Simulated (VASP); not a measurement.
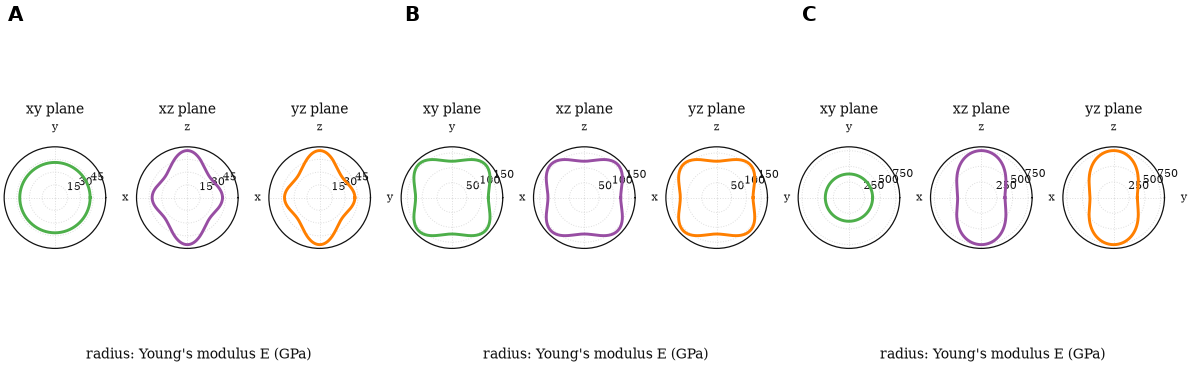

Each panel shows the Young's modulus as a function of direction in the xy, xz and yz planes for one of these solids: CdSe, P6_3mc (No. 186), 29.9 Å³/atom; Si, Fd-3m (No. 227), 20.4 Å³/atom; TaN, P6_3/mmc (No. 194), 10.9 Å³/atom.

How it was computed, with VASP 6.6.1: plane-wave DFT, no spin polarisation; elastic constants in Voigt order on the axes of the given cell. Level: PBE.

**Which panel belongs to which solid?**

A is CdSe (E along x, y, z: 41.4, 41.4, 55.4 GPa); B is Si (E along x, y, z: 122, 122, 122 GPa); C is TaN (E along x, y, z: 378, 378, 752 GPa).

Timing: 3 timed runs behind this (PBE elastic-constant) took 3.5 to 12 min of wall time each, on one MPI rank of AMD EPYC 9R45 (Zen 5) or Intel Xeon 6975P-C (Granite Rapids). Shared hosts.
